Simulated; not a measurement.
Ga2AsP: several calculations on one system

Part 1: Relaxation

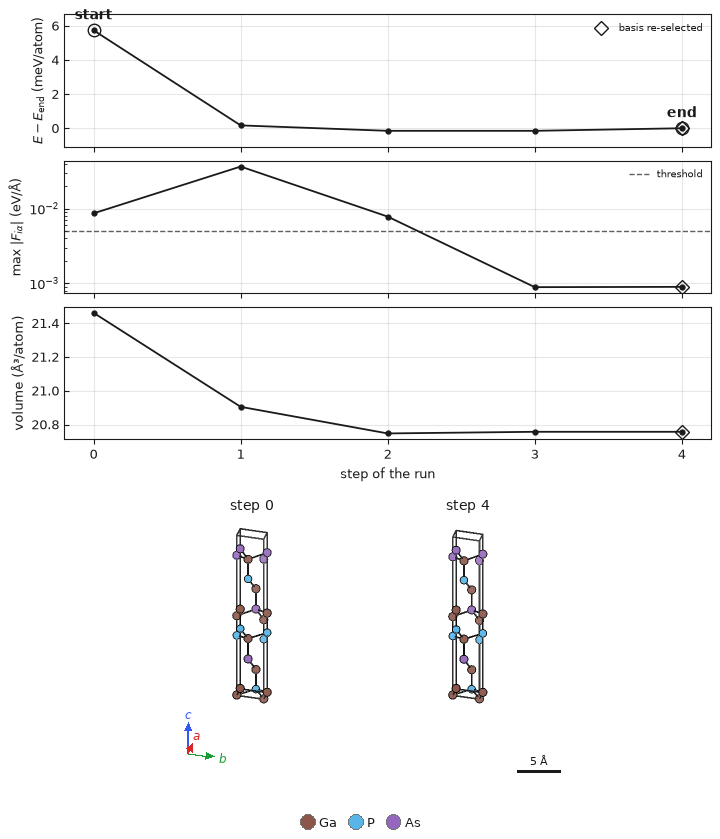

First and last geometry of a relaxation of solid Ga$_{2}$AsP (set up in R3m), with the history of the run. The picture is a ball-and-stick view of the conventional cell (3 times the calculation's cell), seen from a free direction. Lengths and directions refer to the drawn axes.

These are results of an electronic-structure code, DFT LDA, scalar-relativistic, plane waves, PAW, not measurements. (plane-wave cutoff 420 eV; k-point mesh 12 × 12 × 12; occupations gaussian; smearing width 0.02 eV; no spin polarisation; cell and atoms relaxed; force threshold 0.005 eV/Å; at most 80 steps)

Q: Read the history and describe the run.

A: It converged. The energy falls by 5.7 meV per atom in 3 accepted moves (4 points after the start). The largest force component goes from 0.0086 to 0.0009 eV/Å. Pressure: −2.52 GPa at the start and 0.00 GPa at the end. The SCF was repeated once at an unchanged geometry on a basis and grid sized afresh for the cell, which shifted the energy by 0.2 meV per atom at most. No atom moves by more than 0.005 Å relative to the cell. Cell: a = b 3.930 → 3.886 Å (−1.1 %), c 19.252 → 19.049 Å (−1.1 %). Volume −3.3 %. Near-neighbour distances that change, for instance: As–Ga 2.452 → 2.424 Å, Ga–P 2.391 → 2.364 Å, As–Ga 2.424 → 2.397 Å, Ga–P 2.359 → 2.335 Å. The space group stays R3m (No. 160).

Part 2: Relaxation

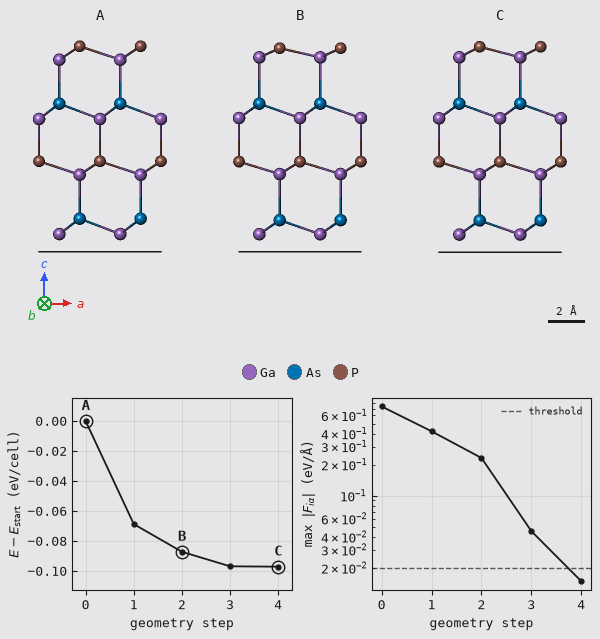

Frames of a relaxation of a slab of composition Ga2AsP (cut from the R3m phase), marked on the history of the run. A ball-and-stick model of the 2 × 1 repeat of the cell, outlined in the plane, without the vacuum, seen along the b axis.

Case: (0 0 1) slab, atoms relaxed. The slab is the (0 0 1) face of Ga2AsP.

These are results of DFT PBE, scalar-relativistic, plane waves, PAW, not measurements.

Input file:
```yaml
crystal:
  lattice:
    - [3.9763283405, 0.0, 0.0]
    - [-1.9881641703, 3.4436013567, 0.0]
    - [0.0, 0.0, 25.6098093328]
  atoms:
    - { symbol: Ga, position: [0.3333333333, 0.6666666667, 0.2928565341] }
    - { symbol: As, position: [0.6666666667, 0.3333333333, 0.3266912464] }
    - { symbol: Ga, position: [0.6666666667, 0.3333333333, 0.423658919] }
    - { symbol: P, position: [0.0, 0.0, 0.4534100031] }
    - { symbol: Ga, position: [0.0, 0.0, 0.5465899969] }
    - { symbol: As, position: [0.3333333333, 0.6666666667, 0.5804247093] }
    - { symbol: Ga, position: [0.3333333333, 0.6666666667, 0.6773923818] }
    - { symbol: P, position: [0.6666666667, 0.3333333333, 0.7071434659] }
basis:
  ecutwfc: 420
kpoints:
  mp_grid: { grid: [9, 9, 1] }
hamiltonian:
  xc: pbe
scf:
  occupations: { method: gaussian, width: 0.05 }
output:
  forces: true
  eigenvalues: true
  write_density: true
  write_potential: true
  elf: true
  volumetric_format: npy
relax:
  adjacent_minimum: "off"
  f_tol: 0.02
  max_steps: 60
efield:
  axis: 3
  dipole_correction: true
  ramp_width: 0.04
```

Launched with:
```bash
dft run input.yaml --threads 1 --pin off --max-ram 2560MiB --backend cpu --events-out ev --progress --plain --runs-dir out
```

**What happens along the run?**

The atom that moves furthest relative to the layer's centre is Ga7 (0.14 Å along the normal (+c)). By element the largest moves are Ga 0.14 Å, As 0.10 Å, P 0.03 Å. The lattice vectors keep their values. Near-neighbour distances that change, for instance: As6–Ga7 2.483 → 2.620 Å, As2–Ga3 2.483 → 2.602 Å, P4–Ga5 2.386 → 2.457 Å, Ga7–P8 2.419 → 2.372 Å. Bond angles that change, for instance: As6–Ga7–P8 108.4° → 104.6°, P8–Ga7–P8 110.6° → 113.9°, Ga7–P8–Ga7 110.6° → 113.9°. Over 4 geometry steps the energy falls by 97.1 meV per cell of the calculation. The largest force component goes from 0.73 to 0.015 eV/Å. From step 0 to 2: Ga7 moves most (0.13 Å), energy −87.2 meV per cell of the calculation. From step 2 to 4: P8 moves most (0.08 Å), energy −9.9 meV per cell of the calculation.

```json
{"step": "0", "E − E(0), meV/atom": "0.00", "largest force component, eV/Å": "0.7332"}
{"step": "1", "E − E(0), meV/atom": "-8.59", "largest force component, eV/Å": "0.4215"}
{"step": "2", "E − E(0), meV/atom": "-10.90", "largest force component, eV/Å": "0.2325"}
{"step": "3", "E − E(0), meV/atom": "-12.11", "largest force component, eV/Å": "0.0454"}
{"step": "4", "E − E(0), meV/atom": "-12.14", "largest force component, eV/Å": "0.0149"}
```

Part 3: A change

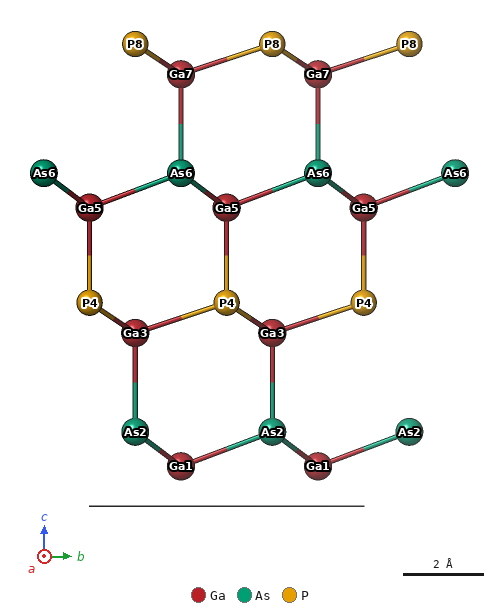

The starting point is a (0 0 1) slab of Ga₂AsP as cut from the relaxed bulk. Style: ball-and-stick. Shown: the 2 × 2 repeat of the cell, outlined in the plane, without the vacuum, along the a axis.

Method: DFT PBE, scalar-relativistic, plane waves, PAW. (plane-wave cutoff 420 eV; occupations gaussian; no spin polarisation) The k-mesh is chosen for each cell (12×12×12, 9×9×1). Smearing widths differ between the runs.

Change: The atoms of the slab are relaxed at the bulk's in-plane cell.

### What is the effect?

The surface energy (mean of the two faces) falls from 1.35 to 1.29 J/m². The top spacing, between the P and Ga planes, goes from 0.76 to 0.60 Å (−21.7 %), the bottom one (Ga to As) from 0.87 to 0.80 Å (−8.2 %). The cell doesn't change. Ga7 moves most relative to the layer's centre: 0.14 Å along the normal (+c). Largest moves by element: Ga 0.14 Å, As 0.10 Å, P 0.03 Å. Among the bonded contacts that change: As–Ga 2.483 → 2.602 to 2.620 Å, Ga–P 2.386 → 2.457 Å, Ga–P 2.419 → 2.372 to 2.402 Å, As–Ga 2.454 → 2.430 to 2.441 Å.

The changed structure in the same view:

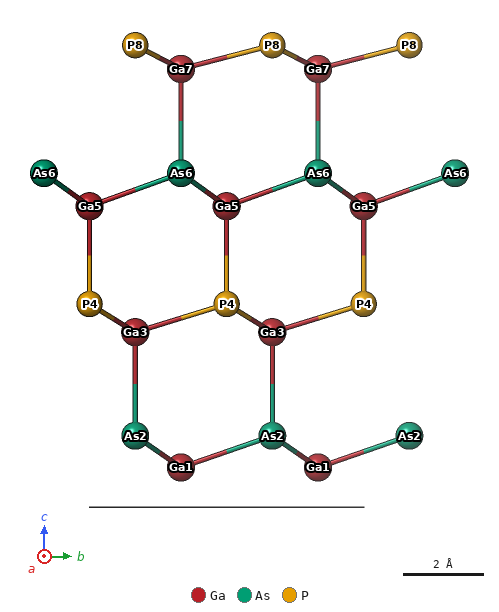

Wall times with 8 atoms in the input, where recorded: PBE single point, 46 s; PBE relaxation, 2.5 min. They ran on one thread of Intel Xeon Platinum 8259CL (Skylake/Cascade Lake). Each time covers all that its run computed. The hosts were shared, and the program was a development build.
